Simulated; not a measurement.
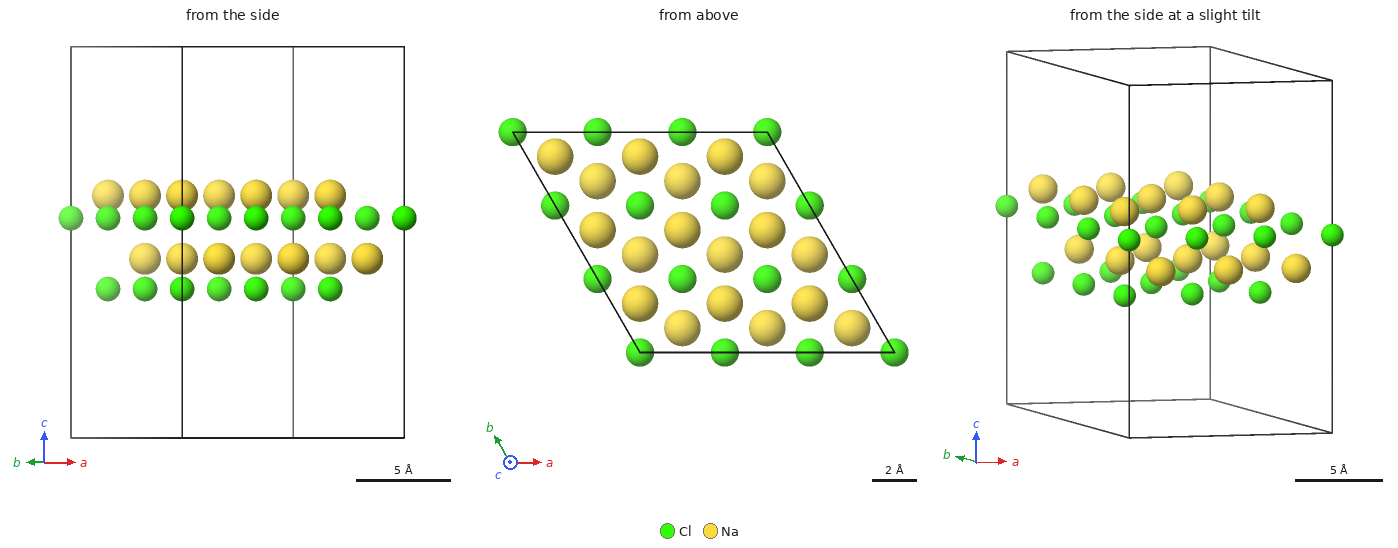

A spheres-only picture of a periodic slab, seen from the side, from above and from the side at a slight tilt. The surface normal points up in side views; the box is the simulation cell.

The cell holds 18 Na, 18 Cl. The slab was cut from bulk NaCl (Fm-3m).

Question: Name the terminations.

Answer: The top face ends in Na, the bottom face in Cl. The faces differ, so the slab can carry a dipole.

Question: How far does the slab extend along the normal?

Answer: About 5.0 Å from the lowest to the highest atom, with about 16 Å of vacuum to the next image.

Question: Name the atomic layers in order from the top face down.

Answer: Four planes: Na / Cl / Na / Cl.

Question: On which plane does the slab lie?

Answer: (1 1 1).

Method used: DFT PBE+D3(BJ), scalar-relativistic, plane waves, PAW. It ran with plane waves to 420 eV, a 2×2×1 k-point grid, Gaussian smearing of 0.05 eV, no spin polarisation.

Question: Estimate the work function for the two faces.

Answer: 2.66 eV at the top and 8.46 eV at the bottom.

Source of the structure: a structure based on an entry of the Crystallography Open Database, from which, or from its relaxed cell, a slab was cut. The atoms were relaxed in a fixed cell with DFT PBE+D3(BJ), scalar-relativistic, plane waves, PAW, but for 18 held in place.

Some atoms or directions were held in place while the rest relaxed, and force components of up to 1.0 eV/Å remain.

The PBE+D3(BJ) relaxation behind this (36 atoms in its input) needed 67 s of wall time on 4 threads of Intel Xeon Platinum 8488C (Sapphire Rapids), with a peak memory of 4.2 GiB. Launch command: `dft run input.yaml --threads 4 --pin off --max-ram 12288MiB --backend cpu --events-out ev --progress --plain --runs-dir out`. The host was shared, so the time is rough. The program was a development build.
